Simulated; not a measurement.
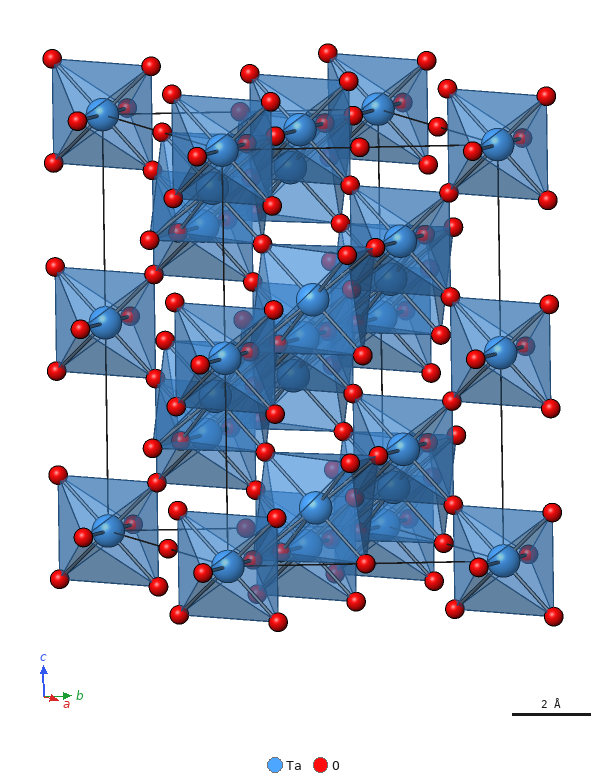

Figure 1. The structure as given in the input (polyhedral view of the cell of the calculation, seen slightly off an axis; polyhedra are completed across the faces of the cell). An atom can appear more than once, as a periodic image.

**Ta₂O₅: single-point calculation (part 1 of 2)**

Ta₂O₅ (56 atoms in the cell), computed with DFT PBE, scalar-relativistic, plane waves, PAW, no spin polarisation.

The structure derives from an entry of the Crystallography Open Database.

**What the program printed**
```
Engine: dft, aarch64-unknown-linux-gnu
Pseudopotentials: kind: paw
Pseudopotential: Ta, paw, valence charge 13, recommended cutoff 420 eV (normal), Ta.paw
Pseudopotential: O, paw, valence charge 6, recommended cutoff 420 eV (normal), O.paw
Functional definition: PBE
  parameter kappa = 0.804
  parameter beta = 0.06672455060314922
  exchange = pbe_x(kappa = kappa, mu = beta*pi^2/3)
  correlation = pbe_c(beta = beta)
Crystal: 56 atoms, lattice volume = 712.681 Å³
Basis set: ecut = 420 eV, 13935 PW (Γ), exchange–correlation on 120×120×144 points (8 copies of the dense FFT grid, shifted against one another)
Bands: 280, of which v1, the nominal top of the filled ones, is band 224 counted from 1 (223 counted from 0)
Symmetry: 32 space group operations
Space group: Pmmm (ITA 47), of the structure as read, at distance tolerance 8.9e-5 Å
k-points: 3 of 4
Non-local potential: Ta, projectors of the file, l = 0: 3, l = 1: 2, l = 2: 2, l = 3: 1
Non-local potential: O, projectors of the file, l = 0: 2, l = 1: 2, l = 2: 1
PAW form: soft (Blöchl's): semilocal exchange-correlation on the pseudo side does not see the compensation charge
PAW one-centre angular grid: Ta, 590 points (default); XC on 64 Gauss nodes
PAW one-centre angular grid: O, 110 points (default); XC on 64 Gauss nodes
Initial density: superposition of atomic densities (neutral atoms: chi_scale 0, normalization atom), corrected by the library's trained network
Initial wavefunctions: pseudopotential atomic-orbital guess
Functional: x = pbe(κ = 0.804, μ = 0.2195149727645171), c = pbe(β = 0.06672455060314922)
SCF iter   1: F=—  HF=-181653.622264 eV  |F-HF|=—  |Δ(HF+E_count)|=         —  Δρ=8.74e-3  dr2=6.70e-1  ethr=1.77e-3  ⟨swp⟩=6.0  Hψ=3092  notcnv=0  defer=94
preconditioner: auto → Resta (q_TF=auto, 2.525 Å⁻¹)  ε∞=6.2  [insulator: Δε(μ)=0.537 eV  Ē_g=10.864 eV  σ=0.050 eV  W_gap=1.00  n_scr=192 (ndim 8)  ℏωp=24.9 eV  f_vac=0.092  D(μ)=0.00/eV (n_scr^D=0)  ε∞_Penn≈6.2]
SCF iter   2: F=—  HF=-181653.498410 eV  |F-HF|=—  |Δ(HF+E_count)|=   1.24e-1  Δρ=4.24e-3  dr2=1.10e-1  ethr=1.50e-4  ⟨swp⟩=2.0  Hψ=1315  notcnv=0  defer=136
SCF iter   3: F=—  HF=-181653.484804 eV  |F-HF|=—  |Δ(HF+E_count)|=   1.36e-2  Δρ=2.10e-3  dr2=4.01e-2  ethr=2.45e-5  ⟨swp⟩=2.0  Hψ=1010  notcnv=0  defer=76
automatic band count: iteration 3 solves 260 bands in place of 280: the levels show a gap, and the empty bands left out lie too high to hold charge; the band table lists the bands solved (type scf.n_extra_bands for more)
SCF iter   4: F=—  HF=-181653.480128 eV  |F-HF|=—  |Δ(HF+E_count)|=   4.68e-3  Δρ=5.21e-4  dr2=2.18e-3  ethr=8.96e-6  ⟨swp⟩=2.0  Hψ=1061  notcnv=0  defer=76
SCF iter   5: F=—  HF=-181653.480584 eV  |F-HF|=—  |Δ(HF+E_count)|=   4.56e-4  Δρ=4.68e-4  dr2=1.35e-3  ethr=4.86e-7  ⟨swp⟩=2.0  Hψ=1324  notcnv=0  defer=76
SCF iter   6: F=—  HF=-181653.480444 eV  |F-HF|=—  |Δ(HF+E_count)|=   1.40e-4  Δρ=9.94e-5  dr2=6.32e-5  ethr=3.01e-7  ⟨swp⟩=2.0  Hψ=1172  notcnv=0  defer=76
SCF iter   7: F=—  HF=-181653.479955 eV  |F-HF|=—  |Δ(HF+E_count)|=   4.89e-4  Δρ=7.73e-5  dr2=3.54e-5  ethr=1.41e-8  ⟨swp⟩=2.0  Hψ=1180  notcnv=0  defer=76
SCF iter   8: F=—  HF=-181653.479953 eV  |F-HF|=—  |Δ(HF+E_count)|=   2.01e-6  Δρ=1.65e-5  dr2=1.98e-6  ethr=7.91e-9  ⟨swp⟩=2.0  Hψ=1172  notcnv=0  defer=76
SCF iter   9: F=—  HF=-181653.479954 eV  |F-HF|=—  |Δ(HF+E_count)|=   1.47e-6  Δρ=5.32e-6  dr2=2.67e-7  ethr=4.42e-10  ⟨swp⟩=2.0  Hψ=1324  notcnv=0  defer=76
SCF iter  10: F=-181653.479955 eV  HF=-181653.479955 eV  |F-HF|=1.67e-8  |Δ(HF+E_count)|=   1.70e-7  Δρ=2.80e-6  dr2=4.83e-8  ethr=2.23e-11  ⟨swp⟩=10.3  Hψ=3239  notcnv=0
SCF 1 converged in 10 iterations: F = -181653.479955 eV  dr2 = 4.83e-8
  greatest PAW one-centre occupation: 0.999 electrons in one spin orbital (limit 2), on the Ta atom at site 15 (counted from 0), in its partial waves of l = 0
```

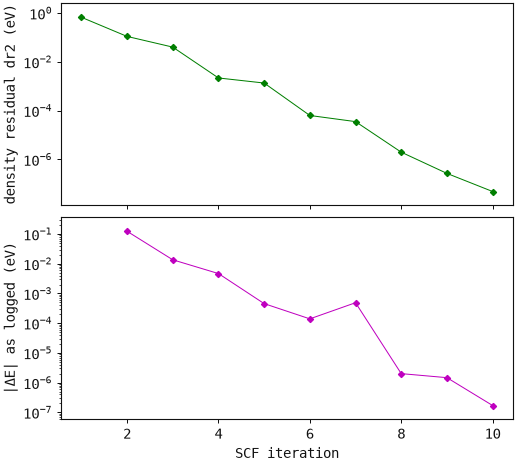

Figure 2. Convergence of the self-consistent field: density residual dr2 and size of the energy change against the SCF iteration. The residual falls at every step.

```
SCF converged after 10 iterations
Free energy (F): -181653.479955 eV
Harris-Foulkes:  -181653.479955 eV  (|F-HF|=1.67e-8)
Internal energy: -181653.479021 eV  (E = F + TS)
E sigma→0 (E₀):  -181653.479488 eV
Entropy (-TS):   -0.000934 eV (-0.017 meV/atom)
Fermi energy:    9.373931 eV
--- Per-component energies (eV) ---
  E_band       = -3794.139303
  E_kinetic    = 12830.190194
  E_local      = -29913.972539  (includes V_loc(G=0)·N_el)
  E_nonlocal   = 2148.176325
  E_hartree    = 10693.774071
  E_xc         = -6425.845882
  E_vxc        = -7001.076963  (∫ρ·V_xc dr)
  E_paw        = -140678.147191  (= ΣΔE_a)
  E_vpaw       = -3245.110199  (= ΣTr[D̂ρ^β])
  E_aug_tail   = 0.101109  (compensation charges beyond the density's cutoff)
  E_ewald      = -30307.755109
  E_smearing   = -0.000934  (= −TS)
  E_closure    = -0.000000  (closes the sum)
  Σ components = -181653.479955   (vs F -181653.479955, Δ=0.00e0)
--- Forces (eV/Å), atoms counted from 1 ---
  atom   1  Ta    -0.00000000    -0.00000000    -0.00000000
  atom   2  Ta    -0.00000000    -0.00000000    -0.00000000
  atom   3  Ta    -0.00000000     0.00000000    -0.00000000
  atom   4  Ta     0.00000000    -0.00000000    -0.00000000
  atom   5  Ta    -0.00000000    -0.00000000    -0.00000000
  atom   6  Ta    -0.00000000     0.00000000    -0.00000000
  atom   7  Ta     0.00000000    -0.00000000    -0.00000000
  atom   8  Ta    -0.00000000    -0.00000000    -0.00000000
  atom   9  Ta     0.00000000     0.00000000    -0.00000000
  atom  10  Ta     0.00000000    -0.00000000    -0.00000000
  atom  11  Ta     0.00000000    -0.00000000    -0.00000000
  atom  12  Ta     0.00000000     0.00000000    -0.00000000
  atom  13  Ta     0.00000000    -0.00000000    -0.00000000
  atom  14  Ta     0.00000000     0.00000000    -0.00000000
  atom  15  Ta     0.00000000     0.00000000    -0.00000000
  atom  16  Ta     0.00000000     0.00000000    -0.00000000
  atom  17  O      0.00000000    -0.00000000     0.83630370
  atom  18  O      0.00000000    -0.00000000     0.83630370
  atom  19  O      0.00000000    -0.00000000     0.83630370
  atom  20  O      0.00000000     0.00000000     0.83630370
  atom  21  O      0.00000000    -0.00000000     0.83630370
  atom  22  O      0.00000000    -0.00000000     0.83630370
  atom  23  O      0.00000000     0.00000000     0.83630370
  atom  24  O      0.00000000    -0.00000000     0.83630370
  atom  25  O     -0.00000000    -0.00000000    -0.83630370
  atom  26  O     -0.00000000     0.00000000    -0.83630370
  atom  27  O     -0.00000000    -0.00000000    -0.83630370
  atom  28  O     -0.00000000     0.00000000    -0.83630370
  atom  29  O     -0.00000000    -0.00000000    -0.83630370
  atom  30  O     -0.00000000    -0.00000000    -0.83630370
  atom  31  O     -0.00000000     0.00000000    -0.83630370
  atom  32  O     -0.00000000    -0.00000000    -0.83630370
  atom  33  O      0.00000000     0.00000000     0.00000000
  atom  34  O     -0.00000000     0.00000000     0.00000000
  atom  35  O     -0.00000000    -0.00000000     0.00000000
  atom  36  O     -0.00000000     0.00000000     0.00000000
  atom  37  O      0.00000000     0.00000000     0.00000000
  atom  38  O      0.00000000     0.00000000     0.00000000
  atom  39  O     -0.00000000     0.00000000     0.00000000
  atom  40  O     -0.00000000     0.00000000     0.00000000
  atom  41  O      0.00000000     0.00000000     0.00000000
  atom  42  O     -0.00000000     0.00000000     0.00000000
  atom  43  O     -0.00000000    -0.00000000     0.00000000
  atom  44  O     -0.00000000    -0.00000000     0.00000000
  atom  45  O     -0.00000000     0.00000000     0.00000000
  atom  46  O     -0.00000000     0.00000000     0.00000000
  atom  47  O      0.00000000    -0.00000000     0.00000000
  atom  48  O     -0.00000000     0.00000000     0.00000000
  atom  49  O      0.00000000     0.00000000     0.00000000
  atom  50  O      0.00000000     0.00000000     0.00000000
  atom  51  O      0.00000000     0.00000000     0.00000000
  atom  52  O     -0.00000000     0.00000000     0.00000000
  atom  53  O      0.00000000     0.00000000     0.00000000
  atom  54  O      0.00000000     0.00000000     0.00000000
  atom  55  O     -0.00000000    -0.00000000     0.00000000
  atom  56  O      0.00000000    -0.00000000     0.00000000
  max |Σ_I F_I| component: 1.67e-15 eV/Å
--- Band table (eV) ---
  k-point 0: bands = ["-60.9467", "-60.9463", "-60.9456", "-60.9456", "-60.9456", "-60.9456", "-60.9449", "-60.9444", "-58.2345", "-58.2340", "-58.2335", "-58.2335", "-58.2335", "-58.2335", "-58.2331", "-58.2326", "-27.5263", "-27.5195", "-27.5140", "-27.5140", "-27.5131", "-27.5131", "-27.5066", "-27.5017", "-27.3337", "-27.3279", "-27.2804", "-27.2804", "-27.2804", "-27.2804", "-27.2523", "-27.2448", "-27.2316", "-27.2265", "-27.1907", "-27.1907", "-27.1893", "-27.1893", "-27.1326", "-27.1282",
      "-25.3896", "-25.3854", "-25.2651", "-25.2651", "-25.2647", "-25.2647", "-25.1392", "-25.1349", "-25.0531", "-25.0529", "-25.0464", "-25.0464", "-25.0463", "-25.0463", "-25.0399", "-25.0397", "-24.8235", "-24.8108", "-24.7610", "-24.7610", "-24.7610", "-24.7610", "-24.7096", "-24.6978", "-10.2125", "-9.6972", "-9.6972", "-9.6532", "-9.6151", "-9.6047", "-9.4437", "-9.4348", "-9.2797", "-9.2018", "-9.2018", "-9.1150", "-8.9929", "-8.9929", "-8.9519", "-8.9519",
      "-8.8736", "-8.8736", "-8.7275", "-8.6746", "-8.6028", "-8.6028", "-8.5519", "-8.5519", "-8.4157", "-8.2394", "-8.2349", "-8.2349", "-8.1931", "-8.0436", "-7.7006", "-7.6747", "-7.3324", "-7.3136", "-7.0545", "-7.0545", "-7.0516", "-7.0516", "-6.3202", "-6.2658", "1.7285", "1.7590", "1.9287", "1.9662", "1.9718", "2.0128", "2.3497", "2.3497", "3.0186", "3.0796", "3.0796", "3.1171", "3.1641", "3.1641", "3.1896", "3.2079",
      "3.2953", "3.2964", "3.3978", "3.5841", "3.5841", "3.6151", "3.6151", "3.7059", "3.7457", "3.7578", "3.7578", "3.7819", "3.8788", "3.8788", "3.9767", "4.0374", "4.0374", "4.2432", "4.2432", "4.5098", "4.5418", "4.5418", "4.5728", "4.5728", "4.6229", "4.6229", "4.6320", "4.7069", "4.7069", "4.7368", "4.7723", "4.7723", "4.8426", "4.8969", "4.9689", "4.9864", "5.0083", "5.0248", "5.0248", "5.1136",
      "5.1162", "5.1679", "5.3013", "5.3013", "5.3362", "5.3791", "5.4002", "5.5290", "5.5290", "5.5849", "5.7367", "5.7999", "5.7999", "5.8053", "5.8053", "5.9554", "5.9554", "6.0057", "6.0277", "6.1181", "6.1181", "6.1875", "6.1916", "6.1916", "6.3281", "6.4268", "6.5793", "6.5793", "6.6190", "6.6339", "6.8044", "6.8236", "6.8250", "6.9453", "6.9455", "7.0083", "7.0112", "7.0112", "7.1518", "7.1518",
      "7.3319", "7.4163", "7.4163", "7.4367", "7.4742", "7.5051", "7.6826", "7.8546", "7.9161", "8.0024", "8.0024", "8.1331", "8.2169", "8.3200", "8.3200", "8.3625", "8.4217", "8.4488", "8.5457", "8.5457", "8.5530", "8.5530", "8.6429", "9.2819", "9.5298", "9.6031", "9.6271", "9.9803", "9.9803", "10.0192", "10.0812", "10.3780", "10.5548", "10.5548", "10.6774", "10.6986", "11.3831", "11.3831", "11.3868", "11.3868",
      "11.4651", "11.6723", "11.8647", "11.8647", "11.9414", "11.9414", "12.3067", "12.3283", "12.5379", "12.5924", "12.9195", "12.9544", "12.9722", "13.1580", "13.1580", "13.2288", "13.2288", "13.4605", "13.4702", "13.4702"]
```

Time and hardware: the run behind this (56 atoms in its input) took 6.6 s of wall time on 8 threads of Arm Neoverse V2, with a peak memory of 2.8 GiB. Command: `dft run input.yaml --threads 8 --pin off --max-ram 16384MiB --backend cpu --events-out ev --progress --plain --runs-dir out`. The host was shared, so the time is rough. The program was a development build.
